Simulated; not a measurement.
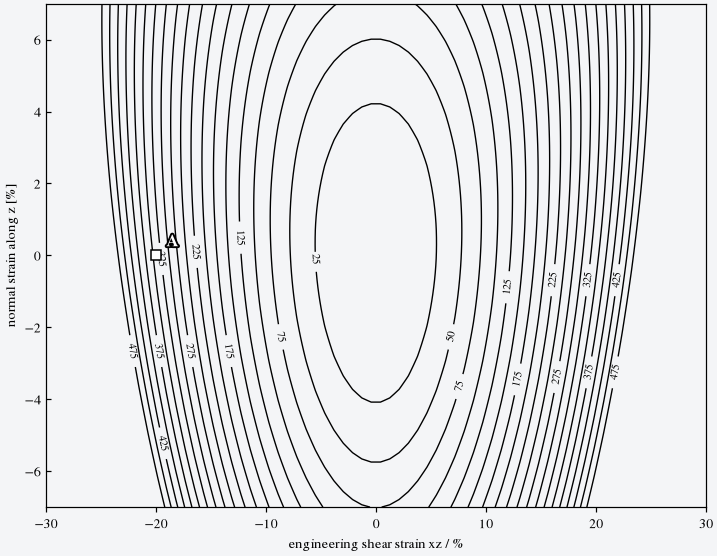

BN (F-43m, No. 216; 2 atoms in the cell). The energy is mapped over two homogeneous strains. The first coordinate is: engineering shear strain xz; the second: normal strain along z. Nothing is relaxed (fractional coordinates fixed). The scan uses a 7 × 7 grid; 28 points were computed and 21 follow by symmetry. Points are written as (first, second). Energies: meV/atom, counted from the lowest grid point. Method: DFT PBE, scalar-relativistic, plane waves, PAW. Settings: cutoff 520 eV, k-mesh 12×12×12, gaussian smearing 0.05 eV, no spin polarisation.

The picture shows contour lines labelled in meV/atom (none above 475), the point A. Between grid points the surface is interpolated.

**Is A at rest? If not, where is it pushed?**

A, at (−20 %, 0.00 %), is not a stationary point. The computed force is 35 meV/atom for each 1 % towards larger values of engineering shear strain xz and 13 meV/atom for each 1 % towards larger values of normal strain along z.

PAW datasets: the set soft_1.

Timing: the run behind this (2 atoms in its input) took 5.3 min of wall time on one thread of Arm Neoverse N1. The command was `dft run input.yaml --threads 1 --pin off --max-ram 2048MiB --backend cpu --events-out ev --progress --plain --runs-dir out`. The host was shared, and the program was a development build.
